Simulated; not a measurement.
Ni2Ge

The calculation's input:

```
crystal:
  lattice:
    - [3.9798102787, 0.0, 0.0]
    - [-1.9899051393, 3.4466168036, 0.0]
    - [0.0, 0.0, 5.02387811]
  atoms:
    - { symbol: Ni, position: [0.66666667, 0.33333333, 0.25] }
    - { symbol: Ni, position: [0.33333333, 0.66666667, 0.75] }
    - { symbol: Ni, position: [0.0, 0.0, 0.0] }
    - { symbol: Ni, position: [0.0, 0.0, 0.5] }
    - { symbol: Ge, position: [0.66666667, 0.33333333, 0.75] }
    - { symbol: Ge, position: [0.33333333, 0.66666667, 0.25] }
basis:
  ecutwfc: 420
kpoints:
  mp_grid: { grid: [12, 12, 8] }
hamiltonian:
  xc: pbesol
scf:
  occupations: { method: gaussian, width: 0.1 }
output:
  forces: true
  stress: true
  eigenvalues: true
  write_density: true
  write_potential: true
  elf: true
  volumetric_format: npy
relax:
  adjacent_minimum: "off"
  f_tol: 0.005
  max_steps: 80
  cell: { stress_tol: 0.05 }
```

Launched as:

```sh
dft run input.yaml --threads 2 --pin off --max-ram 5120MiB --backend cpu --events-out ev --progress --plain --runs-dir out
```

Below, planes, directions and counts refer to the conventional cell (a = 3.97 Å, b = 3.97 Å, c = 5.01 Å, α = 90.00°, β = 90.00°, γ = 120.00°).

The fields are those of the run's last geometry, not of the input's.

Space group P6₃/mmc; a cell that goes back to a database of computed crystals (as listed there, or changed since), not necessarily the ambient phase; computed without spin polarisation.

The calculation used an electronic-structure code, DFT PBEsol, scalar-relativistic, plane waves, PAW.

What can the converged valence pseudo-density and electron localisation function tell about the bonding?

Answer. Ni–Ge (2.29 Å): ρ is about 0.51 e/Å³ halfway; the ELF is about 0.40 at the midpoint.

Metal or insulator at this level of theory?

Answer. It is gapless in this calculation (a metal or semimetal).

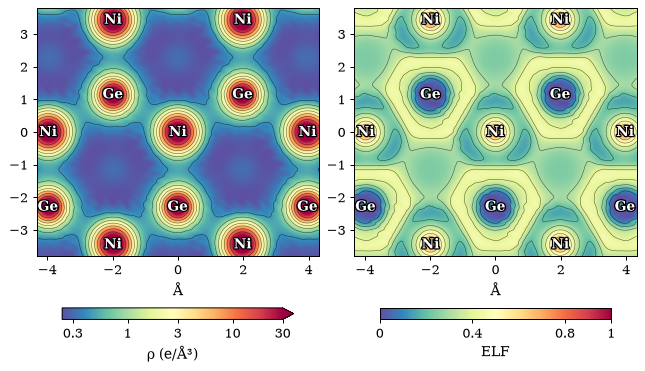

Computed valence pseudo-density and electron localisation function on the (001) plane of the conventional cell, in this order. 

In a PAW calculation such maps are meaningful between the atoms, not at the nuclei.

Timing: a run of the PBEsol cell relaxation behind this (6 atoms in its input) took 45 s on 2 threads of Arm Neoverse V2, with a peak memory of 0.59 GiB. The host was shared with other jobs. The program was a development build.
